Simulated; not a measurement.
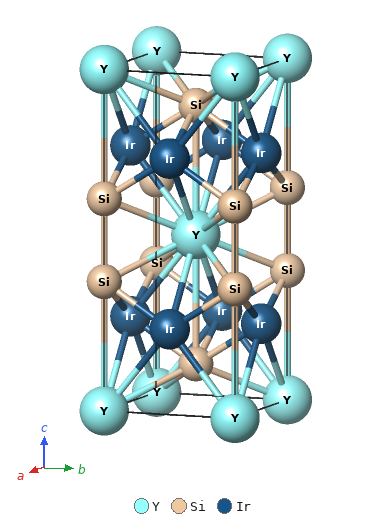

The figure gives a ball-and-stick picture of the atoms, viewed slightly off an axis. The lines enclose the conventional unit cell; boundary atoms appear with their images. Cell: a = 4.08 Å, b = 4.08 Å, c = 9.99 Å, α = 90.00°, β = 90.00°, γ = 90.00°.

It derives from a structure as deposited in the Crystallography Open Database. Earlier steps of the study may have refined or changed the cell and positions. It went into a calculation with the program.

Explain the picture.

Answer. The formula is YSi2Ir2. It takes space group I4/mmm (No. 139) on a body-centred tetragonal lattice. This arrangement goes by the name ThCr₂Si₂ type. The cell comprises 2 formula units: 2 Y, 4 Si, 4 Ir. The Y atoms are each bonded to ten Si and eight Ir (about 3.1 to 3.8 Å to Si, 3.2 Å to Ir). The coordination shell of Si holds five Y, four Ir and one Si (about 3.1 to 3.8 Å to Y, 2.4 Å to Ir, 2.4 Å to Si). Some metal-metal contacts may not be counted. The bonds build a three-dimensional framework.

Theory: DFT LDA, scalar-relativistic, plane waves, PAW. Numerical settings: an energy cutoff of 420 eV, k-points about 0.18 Å⁻¹ apart, Gaussian smearing of 0.1 eV, no spin polarisation.

Does it come out as a metal, or with a gap?

Answer. No gap: in this calculation bands cross the Fermi level.

What are the atomic charges by Bader's partition?

Answer. Y +1.64 e; Si +0.57 e; Ir -1.39 e.

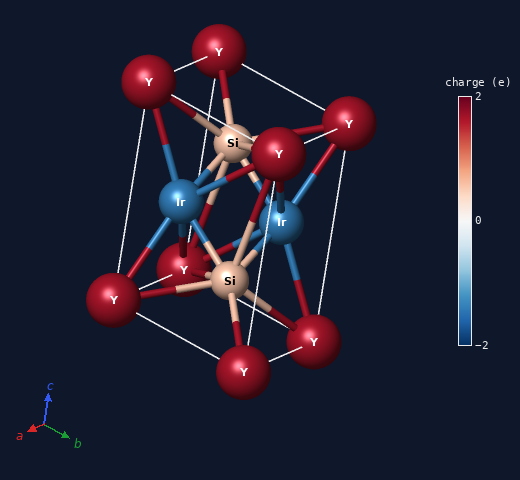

The atoms coloured by those charges. The run's cell of 5 atoms is drawn in a reduced setting, so axes and origin can differ from the first picture.

Does this geometry sit at a stationary point of the energy?

Answer. No. The largest force is 0.36 eV/Å, on Si. The pressure is -9.0 GPa, so the cell would contract.

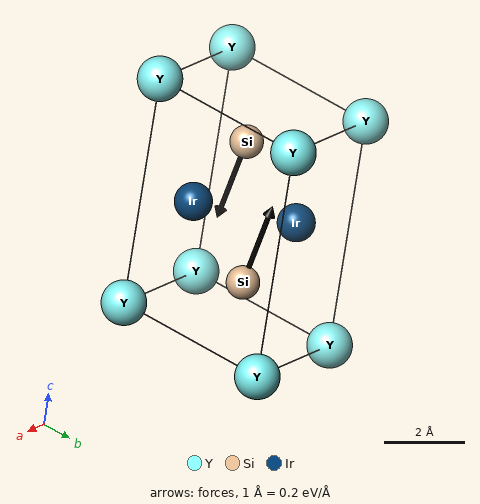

The forces as arrows. The run's cell of 5 atoms is drawn in a reduced setting, so axes and origin can differ from the first picture.

The LDA single point behind this (5 atoms in its input) took 2.4 min (wall time) on one thread of Arm Neoverse V1. Command: `dft run input.yaml --threads 1 --pin off --max-ram 2560MiB --backend cpu --events-out ev --progress --plain --runs-dir out`. The host was shared with other jobs. The program was a development build.
